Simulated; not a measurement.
## Electronic structure of Ga₈CuP₈ (cell charge +1, with a compensating background) (cell with a defect) in real space

Input

```
crystal:
  lattice:
    - [0.0, 5.5051169748, -5.5051169748]
    - [5.5051169748, 5.5051169748, 0.0]
    - [5.5051169748, 0.0, -5.5051169748]
  atoms:
    - { symbol: Ga, position: [0.5, 0.5, 0.0] }
    - { symbol: Ga, position: [0.5, 0.0, 0.0] }
    - { symbol: Ga, position: [1.0, 0.5, 0.0] }
    - { symbol: Ga, position: [1.0, 0.0, 0.0] }
    - { symbol: Ga, position: [0.5, 0.5, 0.5] }
    - { symbol: Ga, position: [0.5, 0.0, 0.5] }
    - { symbol: Ga, position: [1.0, 0.5, 0.5] }
    - { symbol: Ga, position: [1.0, 0.0, 0.5] }
    - { symbol: P, position: [0.375, 0.375, 0.375] }
    - { symbol: P, position: [0.375, 0.875, 0.375] }
    - { symbol: P, position: [0.875, 0.375, 0.375] }
    - { symbol: P, position: [0.875, 0.875, 0.375] }
    - { symbol: P, position: [0.375, 0.375, 0.875] }
    - { symbol: P, position: [0.375, 0.875, 0.875] }
    - { symbol: P, position: [0.875, 0.375, 0.875] }
    - { symbol: P, position: [0.875, 0.875, 0.875] }
    - { symbol: Cu, position: [0.625224756, 0.1131686609, 0.6332030769] }
total_charge: 1
basis:
  ecutwfc: 420
  xc_grid: 2
kpoints:
  mp_grid: { grid: [2, 2, 2], shift: [0.0, 0.0, 0.0] }
hamiltonian:
  xc: pbe
scf:
  occupations: { method: gaussian, width: 0.02 }
output:
  forces: true
  stress: false
  eigenvalues: true
  write_density: true
  write_potential: true
  elf: true
  volumetric_format: npy
relax:
  adjacent_minimum: "off"
  f_tol: 0.02
  max_steps: 60
```

Run with:

```sh
dft run input.yaml --threads 4 --pin off --max-ram 10240MiB --backend cpu --events-out ev --progress --plain --runs-dir out
```

The fields are those of the run's last geometry, not of the input's.

Computed without spin polarisation.

All numbers below come from DFT PBE, scalar-relativistic, plane waves, PAW.

In a PAW calculation such maps are meaningful between the atoms, not at the nuclei.

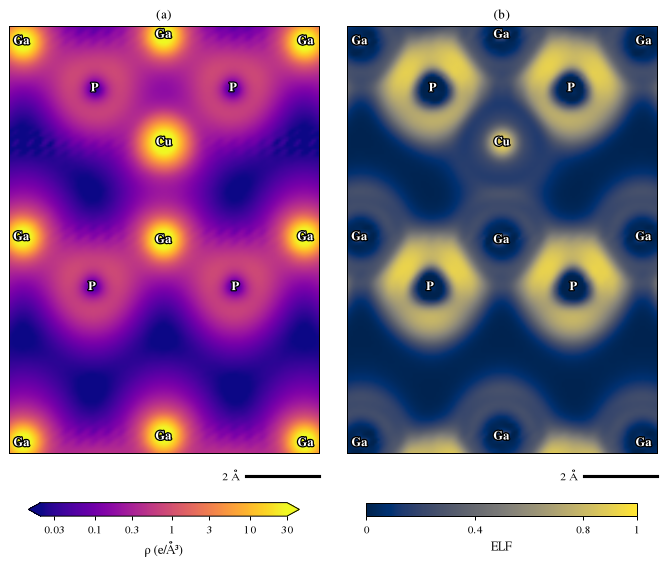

Figure 1. (a) valence electron density; (b) ELF on the (101̄) plane of the calculation cell.

**Read the bonding off the picture.**

The plane passes through Ga, P and Cu nuclei.
Ga–P (2.37 Å): ρ at the midpoint is about 0.54 e/Å³; the ELF peaks at about 0.90 in the valence shell of P, 0.9 Å from its nucleus, and is about 0.75 at the midpoint.
Ga–P (2.40 Å): the density is about 0.51 e/Å³ at the midpoint; the ELF peaks at about 0.90 in the valence shell of P, 0.8 Å from its nucleus, and is about 0.75 at the midpoint.
Cu–P (2.41 Å): ρ is about 0.4 e/Å³ halfway; the ELF peaks at about 0.75 in the valence shell of P, 0.8 Å from its nucleus, and is about 0.40 at the midpoint.
Between the atoms the lowest density in this plane is 0.004 e/Å³.
The features right at Cu lie inside the PAW spheres, where the map follows smoothed inner orbitals and isn't to be read closely.

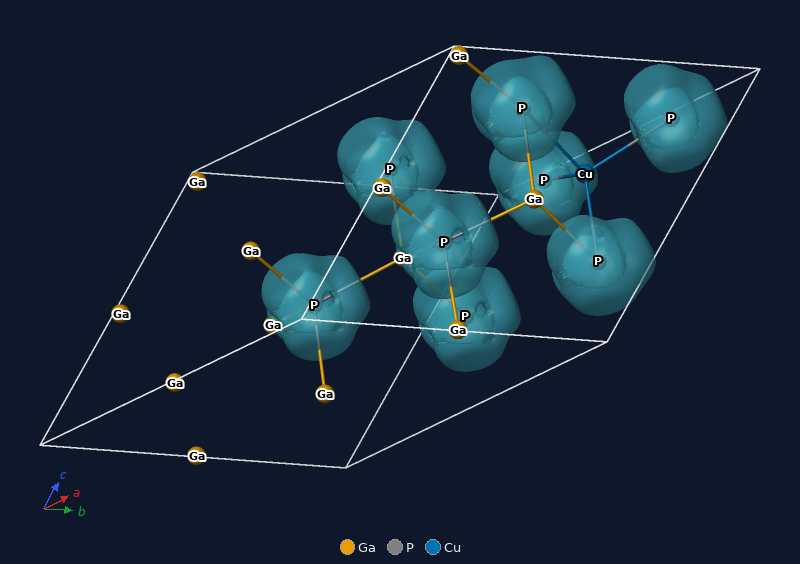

Figure 2. Isosurface of the electron localisation function at 0.7 (cyan), seen at an oblique angle. Core shells and regions of very low density are left out. Sticks mark near contacts.

**Identify the bonds, lone pairs and shells in this picture.**

At this value the surface marks out eight regions on P in which the atom's valence shell and bonds are merged, counted in one cell of 17 atoms. Any copies at cell faces, edges or corners count once. Along the contacts the grid gives the following. Cu–P (2.34 Å): the ELF peaks at about 0.70 in the valence shell of P, 0.8 Å from its nucleus, and is about 0.40 at the midpoint. Ga–P (2.35 Å): the ELF peaks at about 0.90 in the valence shell of P, 0.9 Å from its nucleus, and is about 0.80 at the midpoint.

**Metal or insulator at this level of theory?**

It is gapped, with a Kohn–Sham gap of 0.34 eV on the k-point mesh, an upper bound to the gap of this method.

Timing: a run of the PBE relaxation behind this (17 atoms in its input) took 2.3 min (wall time) on 4 threads of Arm Neoverse V1, with a peak memory of 1.2 GiB. The host was shared, and the program was a development build.
